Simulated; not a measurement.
**WSi₆: geometry relaxation (part 1 of 3)**

System: WSi₆ (slab, 7 atoms in the cell).
Method: DFT PBEsol, scalar-relativistic, plane waves, PAW.

The structure derives from an entry of the Crystallography Open Database. The run did not end well. The input holds or restrains some coordinates. It belongs to a series of runs on one base structure; here: W over the place (1/6, 0/6) of the surface cell, its height relaxed. Figures and captions count atoms from 1; the log counts them from 0 in places.

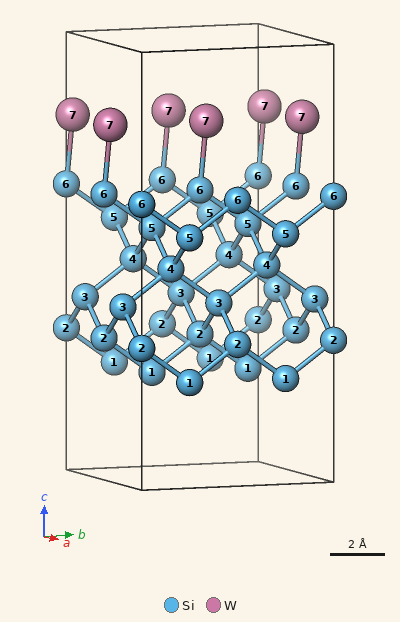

The input geometry (ball-and-stick view of the 2 × 2 repeat of the cell, with the vacuum cut short, seen slightly off an axis; atoms are numbered from 1 in the order of the input). An atom can appear more than once, as a periodic image.

Input
```yaml
crystal:
  lattice:
    - [3.8417168285, 0.0, 0.0]
    - [0.0, 3.8417168285, 0.0]
    - [0.0, 0.0, 25.7912600521]
  atoms:
    - { symbol: Si, position: [0.0, 0.5, 0.3295690084] }
    - { symbol: Si, position: [0.0, 0.0, 0.3822322752] }
    - { symbol: Si, position: [0.5, 0.0, 0.4348955421] }
    - { symbol: Si, position: [0.5, 0.5, 0.4872505114] }
    - { symbol: Si, position: [0.0, 0.5, 0.5400001596] }
    - { symbol: Si, position: [0.0, 0.0, 0.5916358883] }
    - { symbol: W, position: [0.1666666667, 0.0, 0.6947716015], spin: 4.0 }
basis:
  ecutwfc: 420
kpoints:
  mp_grid: { grid: [8, 8, 1] }
hamiltonian:
  xc: pbesol
scf:
  occupations: { method: gaussian, width: 0.05 }
output:
  forces: true
  eigenvalues: true
  populations: true
  write_density: true
  write_potential: true
  elf: true
  volumetric_format: npy
magnetization:
  spin_polarized: true
relax:
  adjacent_minimum: "off"
  f_tol: 0.02
  max_steps: 25
  constraints: [{ sites: [0, 1, 2, 3, 4, 5] }, { site: 6, fix: xy }]
efield:
  axis: 3
  dipole_correction: true
  ramp_width: 0.04
```

Machine: 1 thread of Intel Xeon @ 2.50GHz (Skylake/Cascade Lake), 189 GiB of memory available, shared host.

Launched with:
```bash
dft run input.yaml --threads 1 --pin off --max-ram 2560MiB --backend cpu --events-out ev --progress --plain --runs-dir out
```

Log
```
Engine: dft, x86_64-unknown-linux-gnu
Pseudopotentials: kind: paw
Pseudopotential: Si, paw, valence charge 4, recommended cutoff 420 eV (normal), Si.paw
Pseudopotential: W, paw, valence charge 14, recommended cutoff 420 eV (normal), W.paw
Functional definition: PBEsol
  exchange = pbesol_x
  correlation = pbesol_c
Crystal: 7 atoms, lattice volume = 380.648 Å³
Basis set: ecut = 420 eV, 7511 PW (Γ), exchange–correlation on 54×54×360 points (8 copies of the dense FFT grid, shifted against one another)
Bands: 28, of which v1, the nominal top of the filled ones, is band 19 counted from 1 (18 counted from 0)
Symmetry: 2 space group operations
k-points: 25 of 64 (time reversal used)
Non-local potential: Si, projectors of the file, l = 0: 2, l = 1: 2, l = 2: 2
Non-local potential: W, projectors of the file, l = 0: 3, l = 1: 2, l = 2: 2, l = 3: 1
PAW form: soft (Blöchl's): semilocal exchange-correlation on the pseudo side does not see the compensation charge
PAW frozen core: Si, regenerated for the run's functional, and the local potential with it (the file was generated under x = pbe(κ = 0.804, μ = 0.2195149727645171), c = pbe(β = 0.06672455060314922))
PAW frozen core: W, regenerated for the run's functional, and the local potential with it (the file was generated under x = pbe(κ = 0.804, μ = 0.2195149727645171), c = pbe(β = 0.06672455060314922))
PAW one-centre angular grid: Si, 110 points (default); XC on 64 Gauss nodes
PAW one-centre angular grid: W, 590 points (default); XC on 64 Gauss nodes
Initial density: superposition of atomic densities (neutral atoms: chi_scale 0, normalization atom)
Starting moments: Σ|m| = 4 μB on 1 of 7 sites
Initial wavefunctions: pseudopotential atomic-orbital guess
Functional: x = pbesol(κ = 0.804, μ = 0.12345679012345678), c = pbesol(β = 0.046)
SCF iter   1: F=—  HF=-13976.701176 eV  |F-HF|=—  |Δ(HF+E_count)|=         —  Δρ=1.59e-2 (↑1.59e-2 ↓1.36e-2)  dr2=2.21e1  dr2_m=1.01e-1  M=3.650 μB ∫|m|=4.038 μB  β_m=1.00  ethr=3.10e-3  p=-0.000 e·Å  D=-6.03e-7 V/Å  ΔV_dip=0.00 eV  dr2_dipole=1.09e1  V_vac-E_F(+/−)=5.88/5.88 eV  ⟨swp⟩=9.6  Hψ=8854  notcnv=0
Mixer restart at iter 1: flushing history
efield: sawtooth ramp at fractional position 0.9922 (placed from the atoms, in the widest stretch of the axis that holds none; the zero of the levels goes with the place), width 0.0400; the density the first Hamiltonian is built on has a dipole p = -0.000 e·Å; the dipole correction subtracts the counter field D = -6.03e-7 V/Å, which shifts the + side's vacuum level by +0.00 eV against the − side's; the planar-averaged density in the ramp window peaks in size at 9.1e-7 e/Å³
preconditioner: auto → LDOS  [metal: Δε(μ)=0.021 eV  Ē_g=6.507 eV  σ=0.050 eV  W_gap=0.23  n_scr=42 (ndim 8)  ℏωp=10.4 eV  f_vac=0.469  D(μ)=3.85/eV (n_scr^D=10)]
spin=Collinear: LDOS preconditioning applied to the charge; magnetization (m = ρ↑ − ρ↓) channel mixes plain (no charge-response kernel on spin).
SCF iter   2: F=—  HF=-13975.901869 eV  |F-HF|=—  |Δ(HF+E_count)|=   7.99e-1  Δρ=9.64e-3 (↑9.44e-3 ↓9.64e-3)  dr2=1.09e1  dr2_m=3.07e-3  M=3.723 μB ∫|m|=4.137 μB  β_m=0.53  ethr=3.10e-3  p=0.051 e·Å  D=2.40e-2 V/Å  ΔV_dip=-0.62 eV  dr2_dipole=5.43e0  V_vac-E_F(+/−)=5.21/5.83 eV  ⟨swp⟩=2.4  Hψ=2204  notcnv=0  defer=92
density mixer auto → msr1: a metal under ldos (density of states about μ 1.00 of a free-electron gas's, 42 screened modes)
SCF iter   3: F=—  HF=-13975.233614 eV  |F-HF|=—  |Δ(HF+E_count)|=   6.68e-1  Δρ=5.78e-3 (↑5.78e-3 ↓4.37e-3)  dr2=1.39e0  dr2_m=7.55e-2  M=3.790 μB ∫|m|=4.259 μB  β_m=0.67  ethr=3.10e-3  p=0.172 e·Å  D=8.17e-2 V/Å  ΔV_dip=-2.11 eV  dr2_dipole=9.54e-1  V_vac-E_F(+/−)=3.57/5.68 eV  ⟨swp⟩=3.6  Hψ=2903  notcnv=0  defer=128
SCF iter   4: F=—  HF=-13975.290853 eV  |F-HF|=—  |Δ(HF+E_count)|=   5.72e-2  Δρ=2.21e-3 (↑2.21e-3 ↓1.81e-3)  dr2=4.82e-2  dr2_m=1.28e-2  M=3.840 μB ∫|m|=4.280 μB  β_m=0.79  ethr=3.10e-3  p=0.138 e·Å  D=6.57e-2 V/Å  ΔV_dip=-1.70 eV  dr2_dipole=2.65e-2  V_vac-E_F(+/−)=3.93/5.63 eV  ⟨swp⟩=1.9  Hψ=1972  notcnv=0  defer=125
SCF iter   5: F=—  HF=-13975.315393 eV  |F-HF|=—  |Δ(HF+E_count)|=         —  Δρ=8.86e-4 (↑8.86e-4 ↓7.94e-4)  dr2=4.87e-3  dr2_m=2.15e-3  M=3.903 μB ∫|m|=4.349 μB  β_m=0.79  ethr=1.27e-4  p=0.132 e·Å  D=6.28e-2 V/Å  ΔV_dip=-1.62 eV  dr2_dipole=3.71e-4  V_vac-E_F(+/−)=3.92/5.54 eV  ⟨swp⟩=2.6  Hψ=2125  notcnv=0  defer=140
SCF iter   6: F=—  HF=-13975.318469 eV  |F-HF|=—  |Δ(HF+E_count)|=   3.08e-3  Δρ=3.53e-4 (↑2.25e-4 ↓3.53e-4)  dr2=1.17e-2  dr2_m=1.70e-4  M=3.916 μB ∫|m|=4.364 μB  β_m=0.85  ethr=1.28e-5  p=0.132 e·Å  D=6.28e-2 V/Å  ΔV_dip=-1.62 eV  dr2_dipole=4.99e-3  V_vac-E_F(+/−)=3.89/5.51 eV  ⟨swp⟩=2.2  Hψ=2270  notcnv=0  defer=140
SCF iter   7: F=—  HF=-13975.318775 eV  |F-HF|=—  |Δ(HF+E_count)|=   3.06e-4  Δρ=1.68e-4 (↑1.31e-4 ↓1.68e-4)  dr2=2.83e-3  dr2_m=4.30e-5  M=3.924 μB ∫|m|=4.376 μB  β_m=0.86  ethr=1.28e-5  p=0.132 e·Å  D=6.29e-2 V/Å  ΔV_dip=-1.62 eV  dr2_dipole=1.73e-3  V_vac-E_F(+/−)=3.86/5.49 eV  ⟨swp⟩=1.2  Hψ=1450  notcnv=0  defer=140
SCF iter   8: F=—  HF=-13975.318806 eV  |F-HF|=—  |Δ(HF+E_count)|=   3.13e-5  Δρ=5.69e-5 (↑4.34e-5 ↓5.69e-5)  dr2=5.83e-4  dr2_m=2.36e-6  M=3.928 μB ∫|m|=4.380 μB  β_m=0.88  ethr=7.44e-6  p=0.134 e·Å  D=6.35e-2 V/Å  ΔV_dip=-1.64 eV  dr2_dipole=3.27e-4  V_vac-E_F(+/−)=3.84/5.48 eV  ⟨swp⟩=1.2  Hψ=1420  notcnv=0  defer=140
SCF iter   9: F=—  HF=-13975.318820 eV  |F-HF|=—  |Δ(HF+E_count)|=   1.38e-5  Δρ=2.85e-5 (↑2.17e-5 ↓2.85e-5)  dr2=4.75e-5  dr2_m=8.93e-7  M=3.928 μB ∫|m|=4.379 μB  β_m=0.81  ethr=1.53e-6  p=0.133 e·Å  D=6.35e-2 V/Å  ΔV_dip=-1.64 eV  dr2_dipole=3.08e-5  V_vac-E_F(+/−)=3.84/5.47 eV  ⟨swp⟩=1.1  Hψ=1420  notcnv=0  defer=140
SCF iter  10: F=—  HF=-13975.318822 eV  |F-HF|=—  |Δ(HF+E_count)|=   2.03e-6  Δρ=1.64e-5 (↑1.43e-5 ↓1.64e-5)  dr2=1.67e-5  dr2_m=5.28e-7  M=3.928 μB ∫|m|=4.378 μB  β_m=0.89  ethr=1.25e-7  p=0.134 e·Å  D=6.36e-2 V/Å  ΔV_dip=-1.64 eV  dr2_dipole=6.86e-6  V_vac-E_F(+/−)=3.83/5.48 eV  ⟨swp⟩=2.1  Hψ=1937  notcnv=0  defer=140
SCF iter  11: F=-13975.318818 eV  HF=-13975.318825 eV  |F-HF|=6.19e-6  |Δ(HF+E_count)|=   2.27e-6  Δρ=9.72e-6 (↑5.92e-6 ↓9.72e-6)  dr2=4.97e-6  dr2_m=1.35e-7  M=3.927 μB ∫|m|=4.378 μB  ethr=2.63e-8  p=0.134 e·Å  D=6.36e-2 V/Å  ΔV_dip=-1.64 eV  dr2_dipole=2.07e-6  V_vac-E_F(+/−)=3.84/5.48 eV  ⟨swp⟩=22.1  Hψ=14017  notcnv=0
SCF 1 converged in 11 iterations: F = -13975.318818 eV  dr2 = 4.97e-6
  greatest PAW one-centre occupation: 1.000 electrons in one spin orbital (limit 2), on the W atom at site 6 (counted from 0), in its partial waves of l = 0
relax step   1: F+E_penalty+E_count = -13975.31881836 eV  Δ(F+E_penalty+E_count) = +0.000e0 eV  max|allowed force component| = 2.150e0 eV/Å  Δτ_max = 0.0000 Å  (11 SCF iters, dr2 threshold 1.00e-5 eV, accepted)
Initial density: handed on by an earlier stage of this run
Starting moments: Σ|m| = 4 μB on 1 of 7 sites; this step starts from the density that it was given
Initial wavefunctions: those handed on with the density
iter 1 solved again at ethr=5.53e-4 eV; its pass at ethr=3.10e-3 eV (dr2=2.10e-1 eV) is discarded
SCF iter   1: F=—  HF=-13975.499036 eV  |F-HF|=—  |Δ(HF+E_count)|=         —  Δρ=1.02e-2 (↑1.02e-2 ↓9.69e-3)  dr2=1.57e-1  dr2_m=3.26e-1  M=3.730 μB ∫|m|=4.090 μB  β_m=1.00  ethr=5.53e-4  p=0.134 e·Å  D=6.36e-2 V/Å  ΔV_dip=-1.64 eV  dr2_dipole=2.37e-2  V_vac-E_F(+/−)=3.83/5.47 eV  ⟨swp⟩=1.2  Hψ=6034  notcnv=0  defer=118
efield: sawtooth ramp at fractional position 0.9922 (handed on by an earlier solve), width 0.0400; the density the first Hamiltonian is built on has a dipole p = 0.134 e·Å; the dipole correction subtracts the counter field D = 6.36e-2 V/Å, which shifts the + side's vacuum level by -1.64 eV against the − side's; the planar-averaged density in the ramp window peaks in size at 1.1e-6 e/Å³
preconditioner: auto → LDOS  [metal: Δε(μ)=0.045 eV  Ē_g=6.116 eV  σ=0.050 eV  W_gap=0.41  n_scr=42 (ndim 8)  ℏωp=10.4 eV  f_vac=0.485  D(μ)=2.98/eV (n_scr^D=8)]
spin=Collinear: LDOS preconditioning applied to the charge; magnetization (m = ρ↑ − ρ↓) channel mixes plain (no charge-response kernel on spin).
SCF iter   2: F=—  HF=-13975.703226 eV  |F-HF|=—  |Δ(HF+E_count)|=   2.04e-1  Δρ=1.83e-3 (↑1.83e-3 ↓1.40e-3)  dr2=4.43e-2  dr2_m=1.95e-3  M=3.701 μB ∫|m|=4.062 μB  β_m=0.32  ethr=4.12e-4  p=0.142 e·Å  D=6.77e-2 V/Å  ΔV_dip=-1.75 eV  dr2_dipole=1.13e-2  V_vac-E_F(+/−)=3.72/5.47 eV  ⟨swp⟩=3.3  Hψ=2838  notcnv=0  defer=132
density mixer auto → msr1: a metal under ldos (density of states about μ 1.09 of a free-electron gas's, 42 screened modes)
SCF iter   3: F=—  HF=-13975.701636 eV  |F-HF|=—  |Δ(HF+E_count)|=   1.59e-3  Δρ=1.09e-3 (↑8.97e-4 ↓1.09e-3)  dr2=1.25e-2  dr2_m=1.09e-3  M=3.707 μB ∫|m|=4.074 μB  β_m=0.50  ethr=1.17e-4  p=0.145 e·Å  D=6.91e-2 V/Å  ΔV_dip=-1.78 eV  dr2_dipole=4.16e-3  V_vac-E_F(+/−)=3.69/5.47 eV  ⟨swp⟩=2.2  Hψ=1822  notcnv=0  defer=133
SCF iter   4: F=—  HF=-13975.704430 eV  |F-HF|=—  |Δ(HF+E_count)|=   2.79e-3  Δρ=2.90e-4 (↑2.82e-4 ↓2.90e-4)  dr2=1.05e-3  dr2_m=1.30e-4  M=3.724 μB ∫|m|=4.103 μB  β_m=0.62  ethr=3.29e-5  p=0.144 e·Å  D=6.82e-2 V/Å  ΔV_dip=-1.76 eV  dr2_dipole=3.24e-4  V_vac-E_F(+/−)=3.72/5.48 eV  ⟨swp⟩=2.1  Hψ=1908  notcnv=0  defer=133
SCF iter   5: F=—  HF=-13975.705316 eV  |F-HF|=—  |Δ(HF+E_count)|=   8.86e-4  Δρ=9.18e-5 (↑8.05e-5 ↓9.18e-5)  dr2=1.08e-4  dr2_m=1.95e-5  M=3.729 μB ∫|m|=4.115 μB  β_m=0.68  ethr=2.77e-6  p=0.142 e·Å  D=6.73e-2 V/Å  ΔV_dip=-1.74 eV  dr2_dipole=3.26e-5  V_vac-E_F(+/−)=3.74/5.48 eV  ⟨swp⟩=2.2  Hψ=1883  notcnv=0  defer=133
SCF iter   6: F=-13975.705286 eV  HF=-13975.705366 eV  |F-HF|=8.05e-5  |Δ(HF+E_count)|=   4.99e-5  Δρ=2.62e-5 (↑2.25e-5 ↓2.62e-5)  dr2=5.53e-5  dr2_m=6.86e-7  M=3.729 μB ∫|m|=4.118 μB  ethr=2.63e-7  p=0.141 e·Å  D=6.71e-2 V/Å  ΔV_dip=-1.73 eV  dr2_dipole=3.27e-5  V_vac-E_F(+/−)=3.75/5.48 eV  ⟨swp⟩=19.0  Hψ=14909  notcnv=0
SCF 2 converged in 6 iterations: F = -13975.705286 eV  dr2 = 5.53e-5
relax step   2: F+E_penalty+E_count = -13975.70528553 eV  Δ(F+E_penalty+E_count) = -3.865e-1 eV  max|allowed force component| = 1.722e0 eV/Å  Δτ_max = 0.1950 Å  (6 SCF iters, dr2 threshold 1.00e-4 eV, accepted)
iter 1 solved again at ethr=7.72e-4 eV; its pass at ethr=3.10e-3 eV (dr2=2.93e-1 eV) is discarded
SCF iter   1: F=—  HF=-13975.725905 eV  |F-HF|=—  |Δ(HF+E_count)|=         —  Δρ=1.05e-2 (↑1.05e-2 ↓9.58e-3)  dr2=2.35e-1  dr2_m=3.26e-1  M=3.551 μB ∫|m|=3.847 μB  β_m=1.00  ethr=7.72e-4  p=0.141 e·Å  D=6.71e-2 V/Å  ΔV_dip=-1.73 eV  dr2_dipole=5.59e-2  V_vac-E_F(+/−)=3.72/5.45 eV  ⟨swp⟩=1.1  Hψ=6079  notcnv=0  defer=119
efield: sawtooth ramp at fractional position 0.9922 (handed on by an earlier solve), width 0.0400; the density the first Hamiltonian is built on has a dipole p = 0.141 e·Å; the dipole correction subtracts the counter field D = 6.71e-2 V/Å, which shifts the + side's vacuum level by -1.73 eV against the − side's; the planar-averaged density in the ramp window peaks in size at 1.1e-6 e/Å³
preconditioner: auto → LDOS  [metal: Δε(μ)=0.005 eV  Ē_g=6.166 eV  σ=0.050 eV  W_gap=0.05  n_scr=42 (ndim 8)  ℏωp=10.4 eV  f_vac=0.493  D(μ)=3.65/eV (n_scr^D=10)]
spin=Collinear: LDOS preconditioning applied to the charge; magnetization (m = ρ↑ − ρ↓) channel mixes plain (no charge-response kernel on spin).
SCF iter   2: F=—  HF=-13975.922584 eV  |F-HF|=—  |Δ(HF+E_count)|=   1.97e-1  Δρ=2.10e-3 (↑2.10e-3 ↓1.59e-3)  dr2=6.68e-2  dr2_m=2.13e-3  M=3.518 μB ∫|m|=3.809 μB  β_m=0.32  ethr=6.19e-4  p=0.150 e·Å  D=7.11e-2 V/Å  ΔV_dip=-1.84 eV  dr2_dipole=1.80e-2  V_vac-E_F(+/−)=3.63/5.47 eV  ⟨swp⟩=2.8  Hψ=2755  notcnv=0  defer=129
density mixer auto → msr1: a metal under ldos (density of states about μ 1.10 of a free-electron gas's, 42 screened modes)
SCF iter   3: F=—  HF=-13975.922396 eV  |F-HF|=—  |Δ(HF+E_count)|=   1.88e-4  Δρ=1.37e-3 (↑1.07e-3 ↓1.37e-3)  dr2=1.58e-2  dr2_m=2.21e-3  M=3.524 μB ∫|m|=3.818 μB  β_m=0.55  ethr=1.76e-4  p=0.151 e·Å  D=7.18e-2 V/Å  ΔV_dip=-1.85 eV  dr2_dipole=3.46e-3  V_vac-E_F(+/−)=3.62/5.47 eV  ⟨swp⟩=2.1  Hψ=1729  notcnv=0  defer=133
SCF iter   4: F=—  HF=-13975.928433 eV  |F-HF|=—  |Δ(HF+E_count)|=   6.04e-3  Δρ=2.96e-4 (↑2.69e-4 ↓2.96e-4)  dr2=1.62e-3  dr2_m=1.67e-4  M=3.553 μB ∫|m|=3.858 μB  β_m=0.77  ethr=4.16e-5  p=0.147 e·Å  D=6.99e-2 V/Å  ΔV_dip=-1.80 eV  dr2_dipole=4.61e-4  V_vac-E_F(+/−)=3.67/5.47 eV  ⟨swp⟩=2.1  Hψ=2062  notcnv=0  defer=133
SCF iter   5: F=—  HF=-13975.929244 eV  |F-HF|=—  |Δ(HF+E_count)|=   8.11e-4  Δρ=9.62e-5 (↑7.98e-5 ↓9.62e-5)  dr2=1.86e-4  dr2_m=1.58e-5  M=3.556 μB ∫|m|=3.866 μB  β_m=0.81  ethr=4.25e-6  p=0.145 e·Å  D=6.90e-2 V/Å  ΔV_dip=-1.78 eV  dr2_dipole=4.79e-5  V_vac-E_F(+/−)=3.69/5.47 eV  ⟨swp⟩=2.1  Hψ=1827  notcnv=0  defer=133
SCF iter   6: F=-13975.929249 eV  HF=-13975.929331 eV  |F-HF|=8.18e-5  |Δ(HF+E_count)|=   8.64e-5  Δρ=4.74e-5 (↑4.74e-5 ↓3.87e-5)  dr2=7.24e-5  dr2_m=3.43e-6  M=3.558 μB ∫|m|=3.871 μB  ethr=2.63e-7  p=0.144 e·Å  D=6.87e-2 V/Å  ΔV_dip=-1.77 eV  dr2_dipole=3.36e-5  V_vac-E_F(+/−)=3.70/5.47 eV  ⟨swp⟩=19.2  Hψ=14782  notcnv=0
SCF 3 converged in 6 iterations: F = -13975.929249 eV  dr2 = 7.24e-5
relax step   3: F+E_penalty+E_count = -13975.92924902 eV  Δ(F+E_penalty+E_count) = -2.240e-1 eV  max|allowed force component| = 3.752e-1 eV/Å  Δτ_max = 0.1950 Å  (6 SCF iters, dr2 threshold 1.00e-4 eV, accepted)
```

Cost: the PBEsol relaxation behind this (7 atoms in its input) was stopped at its time limit after 15 min of wall time on one thread of Intel Xeon at 2.5 GHz (Skylake/Cascade Lake). The machine was shared, and the program was a development build.
